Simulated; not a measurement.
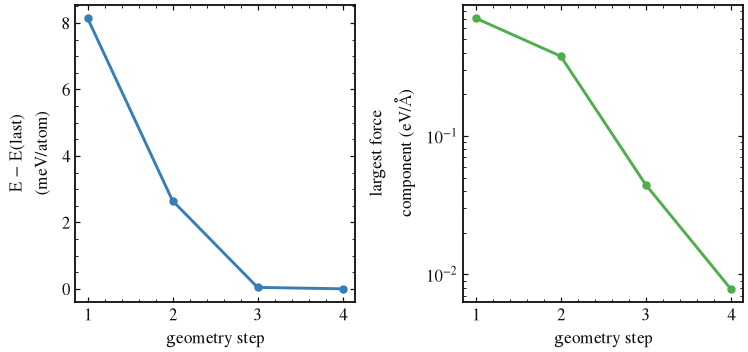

History of a geometry optimisation. GaP (slab, 8 atoms in the cell); DFT PBEsol, scalar-relativistic, plane waves, PAW; cutoff 420 eV, 9×9×1 k-mesh, Gaussian smearing of 0.05 eV. Only the atoms move.

The optimisation met its thresholds at geometry 4, counting the start as the first. The energy fell by about 8.1 meV/atom from the first step to the last. The largest force component goes from about 0.71 eV/Å at the start to 8 × 10⁻³ eV/Å at the end.

Timing: the PBEsol relaxation behind this (8 atoms in its input) took 86 s of wall time on one thread (processor not recorded). The program was a development build.
